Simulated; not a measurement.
TiSi$_{2}$

```
Ti Si
1.0
     3.51705    0.00000    0.00000
     0.00000   13.34825    0.00000
     0.00000    0.00000    3.55562
Ti Si
4 8
Direct
  0.00000 0.10248 0.75000
  0.50000 0.60248 0.75000
  0.00000 0.89752 0.25000
  0.50000 0.39752 0.25000
  0.00000 0.44001 0.75000
  0.50000 0.94001 0.75000
  0.00000 0.55999 0.25000
  0.50000 0.05999 0.25000
  0.00000 0.75028 0.75000
  0.50000 0.25028 0.75000
  0.00000 0.24972 0.25000
  0.50000 0.74972 0.25000
```

Space group Cmcm; a cell that goes back to a database of computed crystals (as listed there, or changed since), not necessarily the ambient phase; computed without spin polarisation.

These are results of DFT PBEsol, scalar-relativistic, plane waves, PAW, not measurements.

### What will maps of the valence pseudo-density and electron localisation function show?

Si–Si (2.39 Å): ρ is about 0.45 e/Å³ halfway; the ELF peaks at about 0.70 between the atoms.
Ti–Si (2.65 Å): ρ at the midpoint is about 0.3 e/Å³; the ELF peaks at about 0.75 in the valence shell of Si, 0.9 Å from its nucleus, and is about 0.40 at the midpoint.

### Metal or insulator at this level of theory?

It is gapless in this calculation (a metal or semimetal).

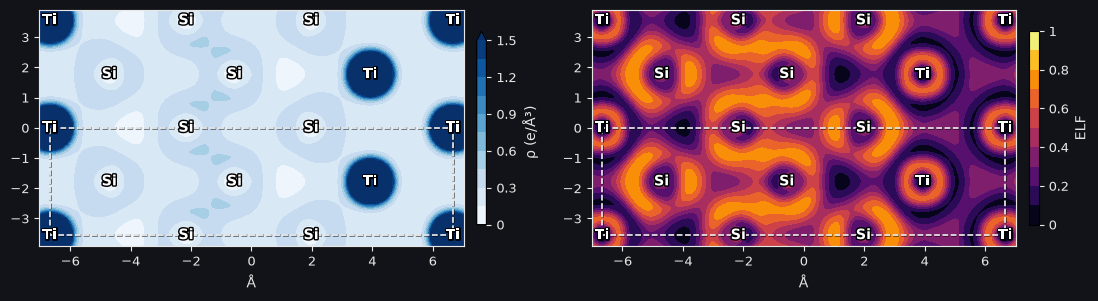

Computed valence pseudo-density and electron localisation function on the (100) plane of the conventional cell, in this order. 

Core electrons are frozen (PAW), and the valence fields are smoothed inside the atomic spheres.

Timing: a run of the PBEsol cell relaxation behind this (6 atoms in its input) took 94 s of wall time on one thread of Intel Xeon 6975P-C (Granite Rapids), with a peak memory of 0.69 GiB. The command was `dft run input.yaml --threads 1 --pin off --max-ram 2560MiB --backend cpu --events-out ev --progress --plain --runs-dir out`. The host was shared, so the time is rough. The program was a development build.
